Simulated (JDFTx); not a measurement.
**Energy of BaS along an even scaling of the cell**

System: BaS (2 atoms in the cell).
Method: Kohn-Sham DFT of a periodic cell, r2SCAN, SG15-PBE-1.2, no spin polarisation (JDFTx 1.7.0 (patched build)).

The 7 runs differ only in the geometry, by an even scaling of the cell at fixed fractional positions. The structure derives from an entry of the Crystallography Open Database.

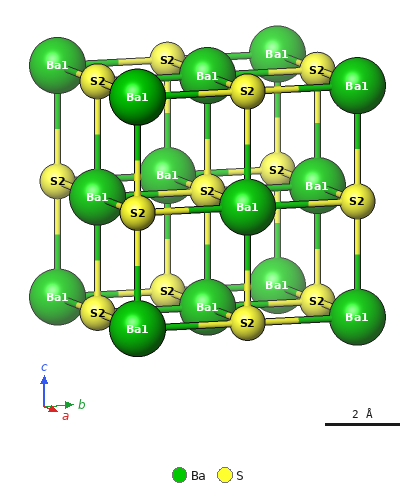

Figure 1. The structure of run 4 (ball-and-stick view of the cell 4 times as large as that of the calculation, set on its symmetry axes, seen slightly off an axis; atoms are numbered from 1 in the order of the input). An atom can appear more than once, as a periodic image.

### Input of run 4
```
include BaS.lattice
coords-type Lattice
include BaS.ionpos

ion-species pseudo/Ba.upf
ion-species pseudo/S.upf
elec-cutoff 40 320
elec-ex-corr mgga-x-r2scan mgga-c-r2scan
kpoint-folding 6 6 6
elec-smearing Fermi 0.0018374661
elec-n-bands 14
electronic-SCF nIterations 100 energyDiffThreshold 1e-09
electronic-minimize nIterations 30 energyDiffThreshold 1e-7
forces-output-coords Cartesian

dump-name run.$VAR
dump End Ecomponents EigStats BandEigs Kpoints Forces Stress
```

### File BaS.lattice of run 4
```
lattice \
    0.0000000000     6.0353128105     6.0353128105 \
    6.0353128105     0.0000000000     6.0353128105 \
    6.0353128105     6.0353128105     0.0000000000
```

### File BaS.ionpos of run 4
```
ion Ba     0.0000000000     0.0000000000     0.0000000000 1
ion S      0.5000000000     0.5000000000     0.5000000000 1
```

Command:
```bash
jdftx -c 2 -i BaS.in -o BaS.out
```

Run 3 differs from it as follows:
```diff
-    0.0000000000     6.0353128105     6.0353128105 \
-    6.0353128105     0.0000000000     6.0353128105 \
-    6.0353128105     6.0353128105     0.0000000000
+    0.0000000000     5.9948061350     5.9948061350 \
+    5.9948061350     0.0000000000     5.9948061350 \
+    5.9948061350     5.9948061350     0.0000000000
```

### Results, with one run withheld

| run | volume per atom (Å³) | free energy per atom, from the lowest run given (meV) | pressure (GPa) | gap on the mesh (eV) |
| --- | --- | --- | --- | --- |
| 1 | 30.622 | 29.07 | 4.08 | 2.45 |
| 2 | 31.273 | 15.07 | 2.83 | 2.49 |
| 3 | 31.925 | ? | ? | ? |
| 4 | 32.576 | 1.00 | 0.70 | 2.56 |
| 5 | 33.228 | 0.00 | −0.20 | 2.58 |
| 6 | 33.879 | 2.49 | −1.01 | 2.61 |
| 7 | 34.531 | 8.11 | −1.74 | 2.63 |

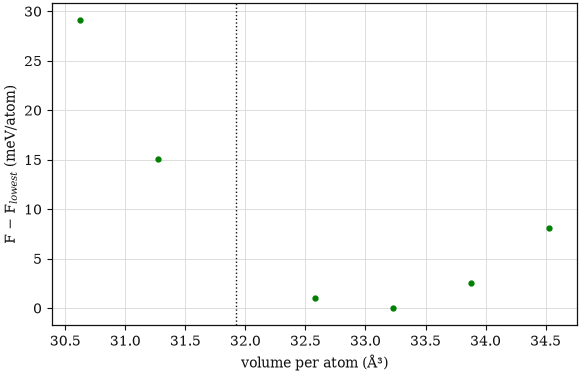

Figure 2. Free energy per atom of the runs given; the dotted line marks run 3.

Estimate the energy of run 3 from the others.

A cubic polynomial in V^(−2/3) (the Birch–Murnaghan form), fitted to the 6 runs given, misses them by under 0.01 meV per atom. With x = V^(−2/3) − 0.09792 Å⁻², it reads F = 0.75208 + 1928.6 x + 1.105e+06 x² + 2.544e+06 x³ (meV per atom). At run 3 it gives 5.87 meV per atom, and the run itself gives 5.87. The slope of the fit gives a pressure −dF/dV of 1.71 GPa there, and the run prints 1.71 GPa. The fit has its minimum at 33.078 Å³ per atom, where V d²F/dV² gives 44.5 GPa: the bulk modulus at this level, since symmetry fixes the shape and the positions. The gap on the mesh goes, without turning, from 2.45 eV in run 1 to 2.63 eV in run 7; run 3 has 2.53 eV. These are gaps of this functional on this mesh, which can miss the band edges; they aren't the measured gap.

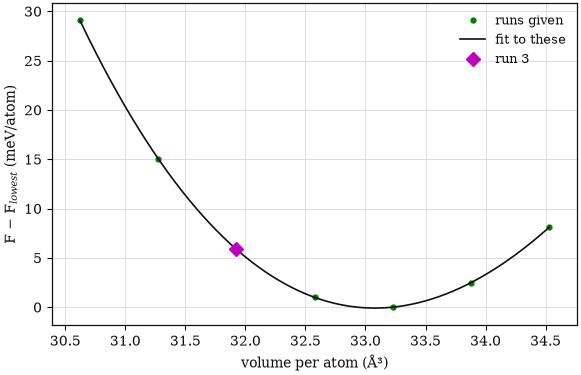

Figure 3. The fit and the withheld run.

### Some lines of the output (run 3)
```
[...]
unit cell volume = 430.879
     Etot =      -36.1491595692679937
        F =      -36.1491595692680363
	HOMO-LUMO gap: +0.092824
	Optical gap  : +0.096439 at state 12 ( [ +0.000000 +0.500000 +0.500000 ] spin 0 )
```

Notes: Points of doubt noted for this run: metagga forces on grid.

Run times: 7 timed runs behind this (r2SCAN equation of state; inputs of 2 atoms) took 2.8 to 3.5 min of wall time each (median 3.2 min), on 2 threads of Arm Neoverse V2. The hosts were shared with other jobs.
